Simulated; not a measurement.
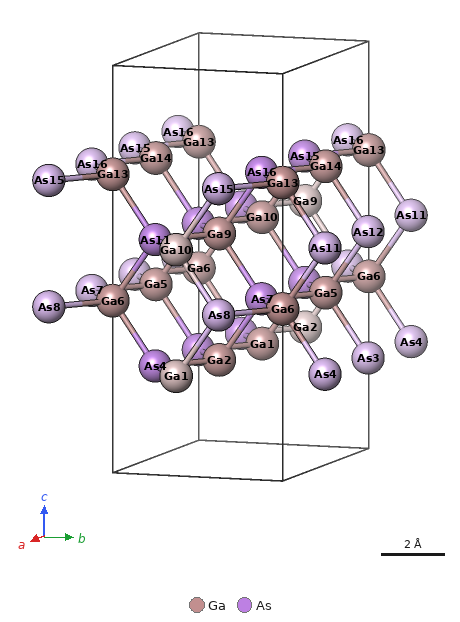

Figure 1. The structure as given in the input (ball-and-stick view of the cell of the calculation, with the vacuum cut short, seen slightly off an axis; neighbours outside the cell are drawn fainter; atoms are numbered from 1 in the order of the input). An atom can appear more than once, as a periodic image. Near neighbours in the periodic cell (some may lie outside the picture): Ga has 3 As at 2.49 Å; As has 3 Ga at 2.49 Å; Ga has 4 As at 2.49 Å; As has 4 Ga at 2.49 Å.

GaAs: geometry relaxation (part 1 of 3)

The run: geometry relaxation of GaAs (slab, 16 atoms in the cell). Method and program: DFT PBE, scalar-relativistic, plane waves, PAW, no spin polarisation.

The structure derives from an entry of the Crystallography Open Database. The input holds or restrains some coordinates. It belongs to a series of runs on one base structure; here: clean slab, lower planes held. Figures and captions count atoms from 1; the log counts them from 0 in places.

Log
```
Engine: dft, x86_64-unknown-linux-gnu
Pseudopotentials: kind: paw
Pseudopotential: Ga, paw, valence charge 13, recommended cutoff 420 eV (normal), Ga.paw
Pseudopotential: As, paw, valence charge 15, recommended cutoff 420 eV (normal), As.paw
Functional definition: PBE
  parameter kappa = 0.804
  parameter beta = 0.06672455060314922
  exchange = pbe_x(kappa = kappa, mu = beta*pi^2/3)
  correlation = pbe_c(beta = beta)
Crystal: 16 atoms, lattice volume = 1031.396 Å³
Basis set: ecut = 420 eV, 20197 PW (Γ), exchange–correlation on 120×80×300 points (8 copies of the dense FFT grid, shifted against one another)
Bands: 135, of which v1, the nominal top of the filled ones, is band 112 counted from 1 (111 counted from 0)
Symmetry: 4 space group operations
k-points: 4 of 6 (time reversal used)
Non-local potential: Ga, projectors of the file, l = 0: 2, l = 1: 2, l = 2: 3, l = 3: 1
Non-local potential: As, projectors of the file, l = 0: 2, l = 1: 2, l = 2: 3, l = 3: 1
PAW form: soft (Blöchl's): semilocal exchange-correlation on the pseudo side does not see the compensation charge
PAW one-centre angular grid: Ga, 590 points (default); XC on 64 Gauss nodes
PAW one-centre angular grid: As, 590 points (default); XC on 64 Gauss nodes
Initial density: superposition of atomic densities (neutral atoms: chi_scale 0, normalization atom), corrected by the library's trained network
Initial wavefunctions: pseudopotential atomic-orbital guess
Functional: x = pbe(κ = 0.804, μ = 0.2195149727645171), c = pbe(β = 0.06672455060314922)
SCF iter   1: F=—  HF=-69112.943645 eV  |F-HF|=—  |Δ(HF+E_count)|=         —  Δρ=1.53e-3  dr2=5.13e-2  ethr=1.77e-3  p=0.000 e·Å  D=1.39e-13 V/Å  ΔV_dip=-0.00 eV  dr2_dipole=1.63e-8  V_vac-E_F(+/−)=4.53/4.53 eV  ⟨swp⟩=5.8  Hψ=1893  notcnv=0  defer=29
efield: sawtooth ramp at fractional position 0.9800 (placed from the atoms, in the widest stretch of the axis that holds none; the zero of the levels goes with the place), width 0.0400; the density the first Hamiltonian is built on has a dipole p = 0.000 e·Å; the dipole correction subtracts the counter field D = 1.39e-13 V/Å, which shifts the + side's vacuum level by -0.00 eV against the − side's; the planar-averaged density in the ramp window peaks in size at 1.2e-6 e/Å³
preconditioner: auto → Resta (q_TF=auto, 2.115 Å⁻¹)  ε∞=2.0  [insulator: Δε(μ)=0.577 eV  Ē_g=13.789 eV  σ=0.050 eV  W_gap=1.00  n_scr=160 (ndim 8)  ℏωp=13.9 eV  f_vac=0.589  D(μ)=0.00/eV (n_scr^D=0)  ε∞_Penn≈2.0  vacuum switching on, ρ_ref=1.4e-2 e/Å³]
SCF iter   2: F=—  HF=-69112.932922 eV  |F-HF|=—  |Δ(HF+E_count)|=   1.07e-2  Δρ=7.55e-4  dr2=8.05e-3  ethr=2.29e-5  p=-0.000 e·Å  D=-1.98e-5 V/Å  ΔV_dip=0.00 eV  dr2_dipole=4.98e-7  V_vac-E_F(+/−)=4.49/4.49 eV  ⟨swp⟩=2.0  Hψ=928  notcnv=0  defer=71
SCF iter   3: F=—  HF=-69112.933769 eV  |F-HF|=—  |Δ(HF+E_count)|=   8.47e-4  Δρ=3.55e-4  dr2=2.63e-3  ethr=3.60e-6  p=0.001 e·Å  D=9.21e-5 V/Å  ΔV_dip=-0.00 eV  dr2_dipole=1.08e-5  V_vac-E_F(+/−)=4.44/4.45 eV  ⟨swp⟩=2.0  Hψ=832  notcnv=0  defer=71
SCF iter   4: F=—  HF=-69112.934823 eV  |F-HF|=—  |Δ(HF+E_count)|=   1.05e-3  Δρ=1.46e-4  dr2=1.39e-3  ethr=1.17e-6  p=-0.003 e·Å  D=-5.14e-4 V/Å  ΔV_dip=0.01 eV  dr2_dipole=3.42e-4  V_vac-E_F(+/−)=4.45/4.44 eV  ⟨swp⟩=2.0  Hψ=586  notcnv=0  defer=71
SCF iter   5: F=—  HF=-69112.935127 eV  |F-HF|=—  |Δ(HF+E_count)|=   3.04e-4  Δρ=1.49e-4  dr2=4.58e-3  ethr=6.19e-7  p=0.008 e·Å  D=1.35e-3 V/Å  ΔV_dip=-0.03 eV  dr2_dipole=2.33e-3  V_vac-E_F(+/−)=4.42/4.45 eV  ⟨swp⟩=2.0  Hψ=541  notcnv=0  defer=71  recentre
SCF iter   6: F=—  HF=-69112.934832 eV  |F-HF|=—  |Δ(HF+E_count)|=   2.95e-4  Δρ=7.92e-5  dr2=4.43e-4  ethr=6.19e-7  p=-0.002 e·Å  D=-3.86e-4 V/Å  ΔV_dip=0.01 eV  dr2_dipole=1.90e-4  V_vac-E_F(+/−)=4.44/4.43 eV  ⟨swp⟩=2.0  Hψ=527  notcnv=0  defer=71
SCF iter   7: F=-69112.934844 eV  HF=-69112.934856 eV  |F-HF|=1.29e-5  |Δ(HF+E_count)|=   2.42e-5  Δρ=2.62e-5  dr2=2.15e-5  ethr=1.00e-8  p=-0.000 e·Å  D=-7.17e-5 V/Å  ΔV_dip=0.00 eV  dr2_dipole=6.71e-6  V_vac-E_F(+/−)=4.43/4.43 eV  ⟨swp⟩=19.2  Hψ=4979  notcnv=0
SCF 1 converged in 7 iterations: F = -69112.934844 eV  dr2 = 2.15e-5
  greatest PAW one-centre occupation: 0.999 electrons in one spin orbital (limit 2), on the As atom at site 15 (counted from 0), in its partial waves of l = 2
relax step   1: F+E_penalty+E_count = -69112.93484355 eV  Δ(F+E_penalty+E_count) = +0.000e0 eV  max|allowed force component| = 1.147e0 eV/Å  Δτ_max = 0.0000 Å  (7 SCF iters, dr2 threshold 2.25e-5 eV, accepted)
Initial density: handed on by an earlier stage of this run
Initial wavefunctions: those handed on with the density
iter 1 solved again at ethr=3.55e-5 eV; its pass at ethr=3.10e-3 eV (dr2=7.94e-2 eV) is discarded
SCF iter   1: F=—  HF=-69113.673707 eV  |F-HF|=—  |Δ(HF+E_count)|=         —  Δρ=3.99e-3  dr2=7.93e-2  ethr=3.55e-5  p=-0.000 e·Å  D=-6.91e-5 V/Å  ΔV_dip=0.00 eV  dr2_dipole=5.45e-4  V_vac-E_F(+/−)=4.43/4.43 eV  ⟨swp⟩=1.8  Hψ=1729  notcnv=0  defer=74
efield: sawtooth ramp at fractional position 0.9800 (handed on by an earlier solve), width 0.0400; the density the first Hamiltonian is built on has a dipole p = -0.000 e·Å; the dipole correction subtracts the counter field D = -6.91e-5 V/Å, which shifts the + side's vacuum level by +0.00 eV against the − side's; the planar-averaged density in the ramp window peaks in size at 7.2e-6 e/Å³
preconditioner: auto → Resta (q_TF=auto, 2.115 Å⁻¹)  ε∞=2.0  [insulator: Δε(μ)=0.643 eV  Ē_g=13.805 eV  σ=0.050 eV  W_gap=1.00  n_scr=160 (ndim 8)  ℏωp=13.9 eV  f_vac=0.591  D(μ)=0.00/eV (n_scr^D=0)  ε∞_Penn≈2.0  vacuum switching on, ρ_ref=1.4e-2 e/Å³]
SCF iter   2: F=—  HF=-69113.666702 eV  |F-HF|=—  |Δ(HF+E_count)|=   7.01e-3  Δρ=1.95e-3  dr2=4.89e-2  ethr=3.54e-5  p=0.019 e·Å  D=3.27e-3 V/Å  ΔV_dip=-0.07 eV  dr2_dipole=1.88e-2  V_vac-E_F(+/−)=4.41/4.48 eV  ⟨swp⟩=2.0  Hψ=626  notcnv=0  defer=74
SCF iter   3: F=—  HF=-69113.713478 eV  |F-HF|=—  |Δ(HF+E_count)|=   4.68e-2  Δρ=1.64e-3  dr2=5.67e-1  ethr=2.18e-5  p=-0.124 e·Å  D=-2.18e-2 V/Å  ΔV_dip=0.48 eV  dr2_dipole=2.90e-1  V_vac-E_F(+/−)=4.73/4.25 eV  ⟨swp⟩=2.2  Hψ=591  notcnv=0  defer=74  recentre
SCF iter   4: F=—  HF=-69113.664382 eV  |F-HF|=—  |Δ(HF+E_count)|=   4.91e-2  Δρ=3.73e-4  dr2=2.53e-3  ethr=2.18e-5  p=-0.013 e·Å  D=-2.34e-3 V/Å  ΔV_dip=0.05 eV  dr2_dipole=8.38e-4  V_vac-E_F(+/−)=4.51/4.46 eV  ⟨swp⟩=2.2  Hψ=682  notcnv=0  defer=74
SCF iter   5: F=—  HF=-69113.664625 eV  |F-HF|=—  |Δ(HF+E_count)|=   2.43e-4  Δρ=1.28e-4  dr2=1.32e-4  ethr=1.13e-6  p=-0.021 e·Å  D=-3.60e-3 V/Å  ΔV_dip=0.08 eV  dr2_dipole=1.50e-7  V_vac-E_F(+/−)=4.53/4.45 eV  ⟨swp⟩=2.0  Hψ=565  notcnv=0  defer=74
SCF iter   6: F=-69113.664684 eV  HF=-69113.664688 eV  |F-HF|=3.41e-6  |Δ(HF+E_count)|=   6.30e-5  Δρ=4.14e-5  dr2=1.30e-5  ethr=3.67e-8  p=-0.020 e·Å  D=-3.53e-3 V/Å  ΔV_dip=0.08 eV  dr2_dipole=2.34e-8  V_vac-E_F(+/−)=4.53/4.45 eV  ⟨swp⟩=19.2  Hψ=5164  notcnv=0
SCF 2 converged in 6 iterations: F = -69113.664684 eV  dr2 = 1.30e-5
relax step   2: F+E_penalty+E_count = -69113.66468435 eV  Δ(F+E_penalty+E_count) = -7.298e-1 eV  max|allowed force component| = 7.133e-1 eV/Å  Δτ_max = 0.1949 Å  (6 SCF iters, dr2 threshold 8.22e-5 eV, accepted)
SCF iter   1: F=—  HF=-69113.966081 eV  |F-HF|=—  |Δ(HF+E_count)|=         —  Δρ=3.73e-3  dr2=6.93e-2  ethr=2.66e-4  p=-0.020 e·Å  D=-3.53e-3 V/Å  ΔV_dip=0.08 eV  dr2_dipole=4.46e-3  V_vac-E_F(+/−)=4.52/4.44 eV  ⟨swp⟩=4.5  Hψ=1250  notcnv=0  defer=66
efield: sawtooth ramp at fractional position 0.9800 (handed on by an earlier solve), width 0.0400; the density the first Hamiltonian is built on has a dipole p = -0.020 e·Å; the dipole correction subtracts the counter field D = -3.53e-3 V/Å, which shifts the + side's vacuum level by +0.08 eV against the − side's; the planar-averaged density in the ramp window peaks in size at 3.3e-6 e/Å³
preconditioner: auto → Resta (q_TF=auto, 2.115 Å⁻¹)  ε∞=2.0  [insulator: Δε(μ)=0.639 eV  Ē_g=13.813 eV  σ=0.050 eV  W_gap=1.00  n_scr=160 (ndim 8)  ℏωp=13.9 eV  f_vac=0.593  D(μ)=0.00/eV (n_scr^D=0)  ε∞_Penn≈2.0  vacuum switching on, ρ_ref=1.4e-2 e/Å³]
SCF iter   2: F=—  HF=-69113.968364 eV  |F-HF|=—  |Δ(HF+E_count)|=   2.28e-3  Δρ=1.90e-3  dr2=1.03e-1  ethr=3.09e-5  p=0.039 e·Å  D=6.91e-3 V/Å  ΔV_dip=-0.15 eV  dr2_dipole=4.86e-2  V_vac-E_F(+/−)=4.39/4.54 eV  ⟨swp⟩=2.0  Hψ=934  notcnv=0  defer=69
SCF iter   3: F=—  HF=-69113.978039 eV  |F-HF|=—  |Δ(HF+E_count)|=   9.68e-3  Δρ=1.46e-3  dr2=1.89e-1  ethr=3.09e-5  p=-0.086 e·Å  D=-1.51e-2 V/Å  ΔV_dip=0.33 eV  dr2_dipole=9.28e-2  V_vac-E_F(+/−)=4.69/4.36 eV  ⟨swp⟩=2.0  Hψ=575  notcnv=0  defer=69
SCF iter   4: F=—  HF=-69113.960379 eV  |F-HF|=—  |Δ(HF+E_count)|=   1.77e-2  Δρ=2.85e-4  dr2=1.09e-3  ethr=3.09e-5  p=-0.017 e·Å  D=-3.02e-3 V/Å  ΔV_dip=0.07 eV  dr2_dipole=1.65e-4  V_vac-E_F(+/−)=4.55/4.48 eV  ⟨swp⟩=2.0  Hψ=627  notcnv=0  defer=69
SCF iter   5: F=—  HF=-69113.960613 eV  |F-HF|=—  |Δ(HF+E_count)|=   2.34e-4  Δρ=1.32e-4  dr2=2.02e-4  ethr=4.88e-7  p=-0.021 e·Å  D=-3.70e-3 V/Å  ΔV_dip=0.08 eV  dr2_dipole=3.74e-8  V_vac-E_F(+/−)=4.56/4.48 eV  ⟨swp⟩=2.0  Hψ=609  notcnv=0  defer=69
SCF iter   6: F=—  HF=-69113.960674 eV  |F-HF|=—  |Δ(HF+E_count)|=   6.03e-5  Δρ=5.39e-5  dr2=4.45e-5  ethr=9.00e-8  p=-0.021 e·Å  D=-3.75e-3 V/Å  ΔV_dip=0.08 eV  dr2_dipole=1.98e-7  V_vac-E_F(+/−)=4.56/4.48 eV  ⟨swp⟩=2.0  Hψ=591  notcnv=0  defer=69
SCF iter   7: F=-69113.960677 eV  HF=-69113.960677 eV  |F-HF|=3.68e-7  |Δ(HF+E_count)|=   2.98e-6  Δρ=1.76e-5  dr2=3.03e-6  ethr=1.42e-8  p=-0.021 e·Å  D=-3.70e-3 V/Å  ΔV_dip=0.08 eV  dr2_dipole=1.25e-10  V_vac-E_F(+/−)=4.56/4.48 eV  ⟨swp⟩=19.5  Hψ=5547  notcnv=0
SCF 3 converged in 7 iterations: F = -69113.960677 eV  dr2 = 3.03e-6
relax step   3: F+E_penalty+E_count = -69113.96067700 eV  Δ(F+E_penalty+E_count) = -2.960e-1 eV  max|allowed force component| = 2.459e-1 eV/Å  Δτ_max = 0.1949 Å  (7 SCF iters, dr2 threshold 3.18e-5 eV, accepted)
SCF iter   1: F=—  HF=-69114.008890 eV  |F-HF|=—  |Δ(HF+E_count)|=         —  Δρ=4.17e-3  dr2=1.45e-1  ethr=2.95e-4  p=-0.021 e·Å  D=-3.70e-3 V/Å  ΔV_dip=0.08 eV  dr2_dipole=3.06e-2  V_vac-E_F(+/−)=4.54/4.46 eV  ⟨swp⟩=4.0  Hψ=1242  notcnv=0  defer=61
efield: sawtooth ramp at fractional position 0.9800 (handed on by an earlier solve), width 0.0400; the density the first Hamiltonian is built on has a dipole p = -0.021 e·Å; the dipole correction subtracts the counter field D = -3.70e-3 V/Å, which shifts the + side's vacuum level by +0.08 eV against the − side's; the planar-averaged density in the ramp window peaks in size at 6.6e-6 e/Å³
preconditioner: auto → Resta (q_TF=auto, 2.115 Å⁻¹)  ε∞=2.0  [insulator: Δε(μ)=0.677 eV  Ē_g=13.821 eV  σ=0.050 eV  W_gap=1.00  n_scr=160 (ndim 8)  ℏωp=13.9 eV  f_vac=0.593  D(μ)=0.00/eV (n_scr^D=0)  ε∞_Penn≈2.0  vacuum switching on, ρ_ref=1.4e-2 e/Å³]
SCF iter   2: F=—  HF=-69114.044467 eV  |F-HF|=—  |Δ(HF+E_count)|=   3.56e-2  Δρ=2.51e-3  dr2=4.87e-1  ethr=6.46e-5  p=0.134 e·Å  D=2.35e-2 V/Å  ΔV_dip=-0.52 eV  dr2_dipole=2.45e-1  V_vac-E_F(+/−)=4.16/4.68 eV  ⟨swp⟩=2.5  Hψ=704  notcnv=0  defer=71  recentre
SCF iter   3: F=—  HF=-69114.001398 eV  |F-HF|=—  |Δ(HF+E_count)|=   4.31e-2  Δρ=2.80e-3  dr2=8.47e-2  ethr=6.46e-5  p=-0.023 e·Å  D=-4.08e-3 V/Å  ΔV_dip=0.09 eV  dr2_dipole=2.53e-2  V_vac-E_F(+/−)=4.55/4.46 eV  ⟨swp⟩=3.0  Hψ=579  notcnv=0  defer=71
SCF iter   4: F=—  HF=-69113.995149 eV  |F-HF|=—  |Δ(HF+E_count)|=   6.25e-3  Δρ=1.62e-3  dr2=1.06e-2  ethr=3.78e-5  p=0.012 e·Å  D=2.02e-3 V/Å  ΔV_dip=-0.04 eV  dr2_dipole=5.27e-6  V_vac-E_F(+/−)=4.46/4.51 eV  ⟨swp⟩=2.0  Hψ=630  notcnv=0  defer=66
SCF iter   5: F=—  HF=-69113.996856 eV  |F-HF|=—  |Δ(HF+E_count)|=   1.71e-3  Δρ=1.37e-4  dr2=4.56e-4  ethr=4.75e-6  p=0.007 e·Å  D=1.31e-3 V/Å  ΔV_dip=-0.03 eV  dr2_dipole=3.86e-5  V_vac-E_F(+/−)=4.48/4.51 eV  ⟨swp⟩=2.0  Hψ=779  notcnv=0  defer=66
SCF iter   6: F=—  HF=-69113.996790 eV  |F-HF|=—  |Δ(HF+E_count)|=   6.69e-5  Δρ=7.06e-5  dr2=4.80e-5  ethr=2.04e-7  p=0.006 e·Å  D=1.14e-3 V/Å  ΔV_dip=-0.03 eV  dr2_dipole=4.19e-6  V_vac-E_F(+/−)=4.48/4.51 eV  ⟨swp⟩=2.0  Hψ=567  notcnv=0  defer=66
SCF iter   7: F=—  HF=-69113.996800 eV  |F-HF|=—  |Δ(HF+E_count)|=   1.03e-5  Δρ=3.41e-5  dr2=7.43e-6  ethr=2.14e-8  p=0.006 e·Å  D=1.03e-3 V/Å  ΔV_dip=-0.02 eV  dr2_dipole=3.85e-8  V_vac-E_F(+/−)=4.48/4.51 eV  ⟨swp⟩=2.0  Hψ=761  notcnv=0  defer=66
SCF iter   8: F=-69113.996802 eV  HF=-69113.996802 eV  |F-HF|=1.28e-7  |Δ(HF+E_count)|=   2.58e-6  Δρ=1.07e-5  dr2=1.13e-6  ethr=3.21e-9  p=0.006 e·Å  D=1.04e-3 V/Å  ΔV_dip=-0.02 eV  dr2_dipole=1.17e-8  V_vac-E_F(+/−)=4.48/4.51 eV  ⟨swp⟩=18.8  Hψ=5363  notcnv=0
SCF 4 converged in 8 iterations: F = -69113.996802 eV  dr2 = 1.13e-6
relax step   4: F+E_penalty+E_count = -69113.99680248 eV  Δ(F+E_penalty+E_count) = -3.613e-2 eV  max|allowed force component| = 1.869e-1 eV/Å  Δτ_max = 0.1610 Å  (8 SCF iters, dr2 threshold 7.18e-6 eV, accepted)
```

Cost: a run of the PBE relaxation behind this (16 atoms in its input) needed 1.8 min of wall time on 4 threads of Arm Neoverse V2, with a peak memory of 2.2 GiB. The command was `dft run input.yaml --threads 4 --pin off --max-ram 10240MiB --backend cpu --events-out ev --progress --plain --runs-dir out`. The host was shared, and the program was a development build.
